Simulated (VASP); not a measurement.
# Ti₂C: 7 runs along one coordinate

System: Ti₂C (3 atoms in the cell).
Method: Kohn-Sham DFT of a periodic cell, PBE, VASP PAW PBE potentials, recommended, no spin polarisation (VASP 6.6.1).

The 7 runs differ only in the geometry, by an even scaling of the cell at fixed fractional positions. The structure derives from a Materials Project entry.

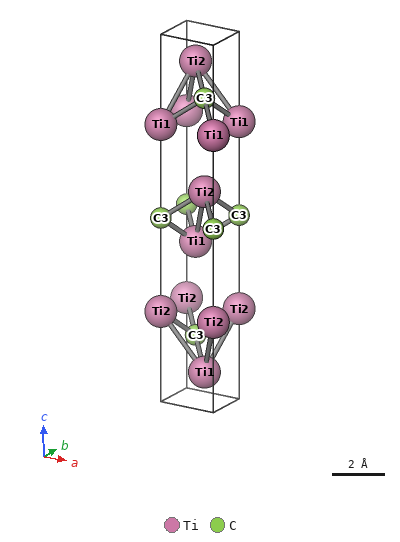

Figure 1. The structure of run 4 (ball-and-stick view of the cell 3 times as large as that of the calculation, set on its symmetry axes, seen slightly off an axis; atoms are numbered from 1 in the order of the input).

**INCAR of run 4**
```
PREC = Accurate
ENCUT = 520
EDIFF = 1E-7
ISMEAR = -1
SIGMA = 0.05
LREAL = F
LASPH = T
NELM = 60
ALGO = Normal
ISIF = 2
LWAVE = F
LCHARG = T
GGA = PE
LELF = T
LVHAR = T
NBANDS = 21
```

**KPOINTS of run 4**
```
Automatic mesh
0
Gamma
  10 10 10
```

**POSCAR of run 4**
```
Ti2C
1.0
    1.5406981810      0.8895225095      4.8137698526
   -1.5406981810      0.8895225095      4.8137698526
    0.0000000000     -1.7790450191      4.8137698526
Ti C
2 1
Direct
    0.7545021700      0.7545021700      0.7545021700
    0.2454978300      0.2454978300      0.2454978300
    0.5000000000      0.5000000000      0.5000000000
```

Command:
```bash
cat potpaw_PBE.64/Ti_sv/POTCAR potpaw_PBE.64/C/POTCAR > POTCAR
mpirun -np 1 vasp_std > vasp.out
```

Lattice vectors (Å) and fractional positions of run 4:
```
   1.540698    0.889523    4.813770
  -1.540698    0.889523    4.813770
   0.000000   -1.779045    4.813770
Ti  0.754502  0.754502  0.754502
Ti  0.245498  0.245498  0.245498
C   0.500000  0.500000  0.500000
```

Run 3 has the same physical settings and fractional positions; its lattice vectors (Å) are:
```
   1.530358    0.883552    4.781462
  -1.530358    0.883552    4.781462
   0.000000   -1.767105    4.781462
```

**Results, with one run withheld**

| run | volume per atom (Å³) | free energy per atom, from the lowest run given (meV) | pressure (GPa) |
| --- | --- | --- | --- |
| 1 | 12.403 | 34.36 | 13.69 |
| 2 | 12.667 | 15.69 | 8.93 |
| 3 | 12.931 | ? | ? |
| 4 | 13.194 | 0.00 | 0.73 |
| 5 | 13.458 | 1.64 | −2.80 |
| 6 | 13.722 | 8.81 | −5.99 |
| 7 | 13.986 | 20.98 | −8.88 |

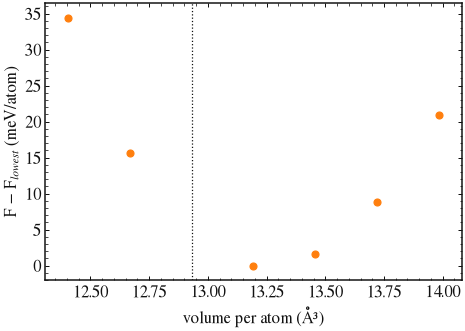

Figure 2. Free energy per atom of the runs given; the dotted line marks run 3.

What should run 3 give?

A cubic polynomial in V^(−2/3) (the Birch–Murnaghan form), fitted to the 6 runs given, misses them by at most 0.01 meV per atom. With x = V^(−2/3) − 0.17887 Å⁻², it reads F = −0.08809 + 317.3 x + 5.3135e+05 x² − 21862 x³ (meV per atom). At run 3 it gives 4.47 meV per atom, and the run itself gives 4.47. The slope of the fit gives a pressure −dF/dV of 4.69 GPa there, and the run prints 4.62 GPa. The two needn't agree exactly: the fit is approximate, and the printed stress carries an error of its own. The fit has its minimum at 13.252 Å³ per atom, where V d²F/dV² gives 182 GPa. Cell shape and fractional positions are held, so this is the stiffness under even scaling; the relaxed bulk modulus wasn't computed.

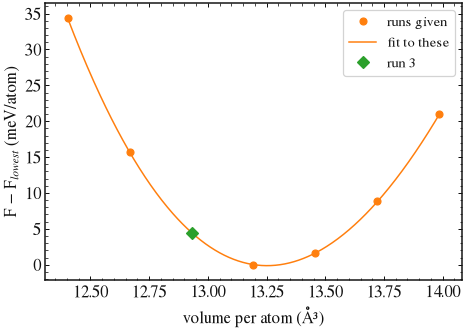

Figure 3. The fit and the withheld run.

**OSZICAR and lines of OUTCAR (run 3)**
```
N       E                     dE             d eps       ncg     rms          rms(c)
DAV:   1     0.317047089375E+03    0.31705E+03   -0.14837E+04  4904   0.164E+03
DAV:   2     0.517946865610E+01   -0.31187E+03   -0.30269E+03  5072   0.470E+02
DAV:   3    -0.320622235668E+02   -0.37242E+02   -0.36788E+02  8017   0.140E+02
DAV:   4    -0.346368975504E+02   -0.25747E+01   -0.25689E+01  6350   0.349E+01
DAV:   5    -0.347670289171E+02   -0.13013E+00   -0.13011E+00  6767   0.654E+00    0.211E+01
DAV:   6    -0.270919736000E+02    0.76751E+01   -0.59370E+01  6375   0.604E+01    0.584E+00
DAV:   7    -0.268233988047E+02    0.26857E+00   -0.36231E+00  7431   0.167E+01    0.388E+00
DAV:   8    -0.268209616475E+02    0.24372E-02   -0.28426E-01  5435   0.434E+00    0.639E-01
DAV:   9    -0.268216026444E+02   -0.64100E-03   -0.33634E-02  7678   0.149E+00    0.596E-01
DAV:  10    -0.268242089002E+02   -0.26063E-02   -0.59716E-03  5382   0.783E-01    0.656E-02
DAV:  11    -0.268241652176E+02    0.43683E-04   -0.89805E-04  7526   0.226E-01    0.619E-02
DAV:  12    -0.268241724964E+02   -0.72788E-05   -0.92700E-05  6452   0.907E-02    0.121E-02
DAV:  13    -0.268241665192E+02    0.59772E-05   -0.70097E-06  7779   0.305E-02    0.699E-03
DAV:  14    -0.268241663623E+02    0.15692E-06   -0.30128E-06  6679   0.165E-02    0.261E-03
DAV:  15    -0.268241661792E+02    0.18310E-06   -0.45484E-07  4445   0.512E-03    0.538E-04
DAV:  16    -0.268241661843E+02   -0.51441E-08   -0.43254E-08  2856   0.225E-03
   1 F= -.26824166E+02 E0= -.26815740E+02  d E =-.168528E-01
[... from OUTCAR:]
  free energy    TOTEN  =       -26.82416618 eV
  energy without entropy =      -26.80731337  energy(sigma->0) =      -26.81573977
 E-fermi :   8.5960     XC(G=0): -11.9230     alpha+bet :-17.0668
  free  energy   TOTEN  =       -26.8241661843 eV
  energy  without entropy=      -26.8073133655  energy(sigma->0) =      -26.81573977
```

Wall-clock times with 3 atoms in the input: PBE equation of state (6 runs), 4.6 to 6.5 min each; PBE single point, 5.6 min. They ran on one MPI rank of Intel Xeon Platinum 8375C (Ice Lake). Each time covers all that its run computed. The hosts were shared with other jobs, which can slow a run.
